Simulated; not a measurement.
A periodic structure is given below.

```cif
data_structure
_symmetry_space_group_name_H-M 'P 42/m n m'
_symmetry_Int_Tables_number 136
_cell_length_a 4.8677
_cell_length_b 4.8677
_cell_length_c 3.2588
_cell_angle_alpha 90.000
_cell_angle_beta 90.000
_cell_angle_gamma 90.000
_cell_volume 77.22
loop_
_atom_site_label
_atom_site_type_symbol
_atom_site_symmetry_multiplicity
_atom_site_Wyckoff_symbol
_atom_site_fract_x
_atom_site_fract_y
_atom_site_fract_z
_atom_site_occupancy
Zr1 Zr 2 a 0.00000 0.00000 0.00000 1
O1 O 4 g 0.69440 0.30560 0.00000 1
```

What would you see if this were drawn?

Answer. The solid is ZrO$_{2}$. The lattice is primitive tetragonal and the space group P4_2/mnm (No. 136). The structure type is rutile. Content of the cell: 2 Zr, 4 O (Z = 2). Zr is linked to six O in a distorted octahedral arrangement at 2.10 Å. O bonds to three Zr at 2.10 Å. Some metal-metal contacts may not be counted. The bonds build a three-dimensional framework.

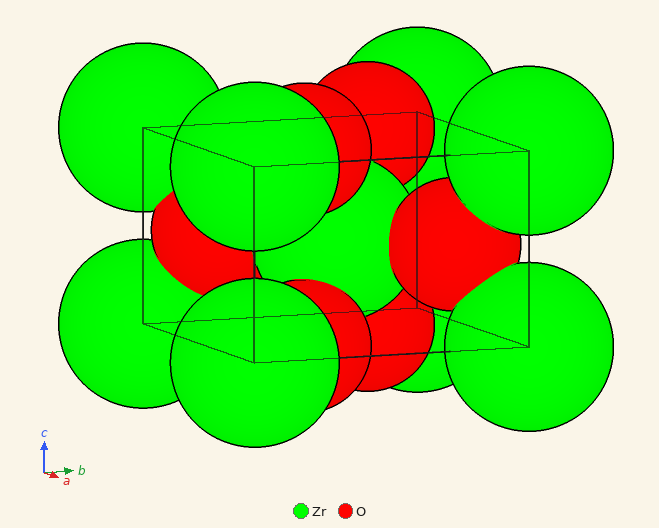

Space-filling representation of a periodic structure, projected slightly off an axis. The box is the conventional unit cell; atoms on or close to its faces, edges and corners are drawn wherever they repeat.

The structure was taken from a structure listed in the Materials Project. Earlier steps of the study, as a rule a relaxation of our own, may have changed the cell and positions, so they can lie some per cent off the listed ones. It was the input of a calculation with the program.

At this level of theory the run's own cell isn't at rest (stretched, at -7 GPa), so its distances can differ from those at equilibrium, the more so the softer the solid.

Run time: a run of the LDA single point behind this (6 atoms in its input) took 2.9 s of wall time on 2 threads of Arm Neoverse V2, with a peak memory of 0.38 GiB. Launch command: `dft run input.yaml --threads 2 --pin off --max-ram 5120MiB --backend cpu --events-out ev --progress --plain --runs-dir out`. The host was shared, so the time is rough. The program was a development build.
